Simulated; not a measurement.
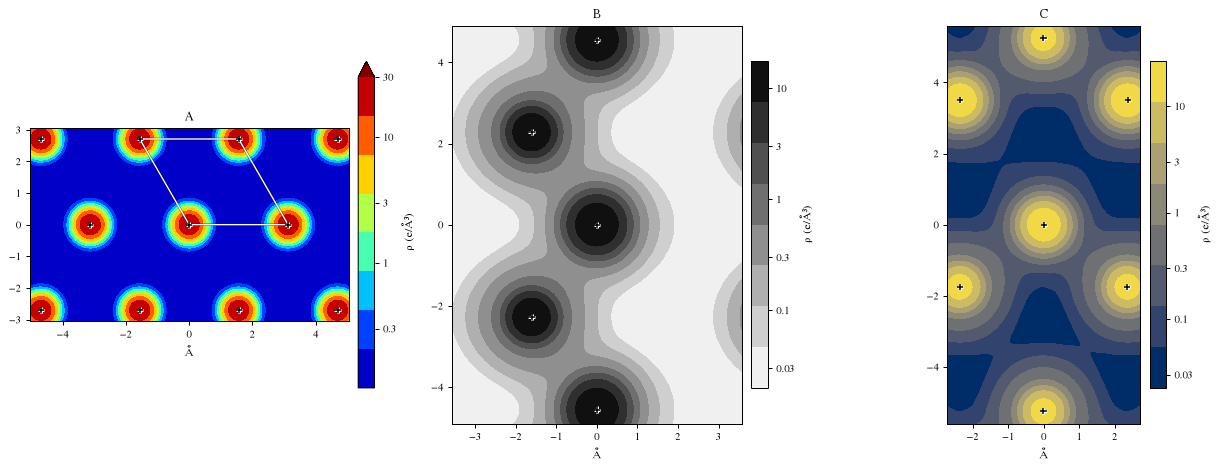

The valence electron density of 3 systems, each on a plane through atoms (crosses mark nuclei in the plane).

Computed with an electronic-structure code, DFT, PBE, PAW with the program's default frozen-core files, scalar-relativistic.

System 1: CdTe, the (100) plane of the conventional cell. Space group P3₁21; a structure from a database of computed crystals, not necessarily the ambient phase; changed on purpose from its base cell (equal xx and yy strain of +2 %, PAW files).

```cif
data_structure
_symmetry_space_group_name_H-M 'P 1'
_symmetry_Int_Tables_number 1
_cell_length_a 4.7172
_cell_length_b 4.7172
_cell_length_c 10.5000
_cell_angle_alpha 90.000
_cell_angle_beta 90.000
_cell_angle_gamma 120.000
_cell_volume 202.34
loop_
_atom_site_label
_atom_site_type_symbol
_atom_site_fract_x
_atom_site_fract_y
_atom_site_fract_z
_atom_site_occupancy
Cd1 Cd 0.00000 0.49363 0.66667 1
Cd2 Cd 0.50637 0.50637 0.00000 1
Cd3 Cd 0.49363 0.00000 0.33333 1
Te1 Te 0.00000 0.49712 0.16667 1
Te2 Te 0.50288 0.50288 0.50000 1
Te3 Te 0.49712 0.00000 0.83333 1
```

System 2: HgTe, the (101) plane of the conventional cell. Space group F-43m; computed pressure about 4 GPa in this cell.

```cif
data_structure
_symmetry_space_group_name_H-M 'P 1'
_symmetry_Int_Tables_number 1
_cell_length_a 6.4470
_cell_length_b 6.4470
_cell_length_c 6.4470
_cell_angle_alpha 90.000
_cell_angle_beta 90.000
_cell_angle_gamma 90.000
_cell_volume 267.96
loop_
_atom_site_label
_atom_site_type_symbol
_atom_site_fract_x
_atom_site_fract_y
_atom_site_fract_z
_atom_site_occupancy
Hg1 Hg 0.50000 0.50000 0.00000 1
Hg2 Hg 0.00000 0.50000 0.50000 1
Hg3 Hg 0.00000 0.00000 0.00000 1
Hg4 Hg 0.50000 0.00000 0.50000 1
Te1 Te 0.75000 0.75000 0.25000 1
Te2 Te 0.25000 0.75000 0.75000 1
Te3 Te 0.25000 0.25000 0.25000 1
Te4 Te 0.75000 0.25000 0.75000 1
```

System 3: Mg, the (001) plane of the conventional cell. Space group R-3m; a structure from a database of computed crystals, not necessarily the ambient phase; changed on purpose from its base cell (equal xy, yz and zx shear strains of +3 %, PAW files).

> Which map belongs to which system?

Panel A is system 3, Mg: the plane holds Mg. Mg–Mg (3.13 Å): ρ is about 0.1 e/Å³ halfway. Panel B is system 2, HgTe: the plane holds Hg and Te. Hg–Te (2.79 Å): ρ at the midpoint is about 0.39 e/Å³. Panel C is system 1, CdTe: the plane holds Cd and Te. Cd–Te (2.94 Å): the density is about 0.28 e/Å³ at the midpoint.

Cost: 3 timed runs behind this needed 5.4 to 25 s of wall time each, on 1 to 2 threads of Intel Xeon Platinum 8375C (Ice Lake) or Intel Xeon Platinum 8488C (Sapphire Rapids). Launch command of the longest: `dft run input.yaml --threads 1 --pin off --max-ram 3072MiB --backend cpu --events-out ev --progress --plain --runs-dir out`. The hosts were shared, so the times are rough. The program was a development build.
